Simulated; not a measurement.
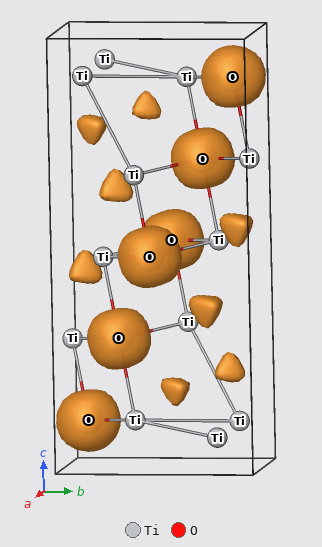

Ti$_{2}$O. Isosurface of the ELF at 0.7 (orange), seen slightly off an axis. Core shells and regions of very low density are left out. Sticks mark near contacts.

Space group P-1; not relaxed (largest force 1.9 eV/Å); computed without spin polarisation.

The calculation used DFT PBEsol, scalar-relativistic, plane waves, PAW.

Q: What do the ELF domains correspond to?

A: At this value the surface marks out five regions wrapped around O (the valence shell of each) and eight pockets between the atoms, centred on no nucleus (multi-centre or interstitial), counted in one cell of 15 atoms. Any copies at cell faces, edges or corners count once.

Values along some short contacts:
Ti–O (2.11 Å): the ELF peaks at about 0.80 in the valence shell of O, 0.6 Å from its nucleus, and is about 0.15 at the midpoint; no shared electron pair shows on this line. Ti–Ti (2.57 Å): the ELF is about 0.20 at the midpoint: no localised pair shows between them.

Q: Does the calculation make it a metal, or give it a gap?

A: It has no gap at the Fermi level in this calculation; for some compounds with open d or f shells that is a failure of the functional, or of the magnetic order tried, and not a property.

The PBEsol single point behind this (15 atoms in its input) took 3.8 min of wall time on 2 threads of Arm Neoverse V1, with a peak memory of 2.8 GiB. The command was `dft run input.yaml --threads 2 --pin off --max-ram 5120MiB --backend cpu --events-out ev --progress --plain --runs-dir out`. The host was shared with other jobs. The program was a development build.
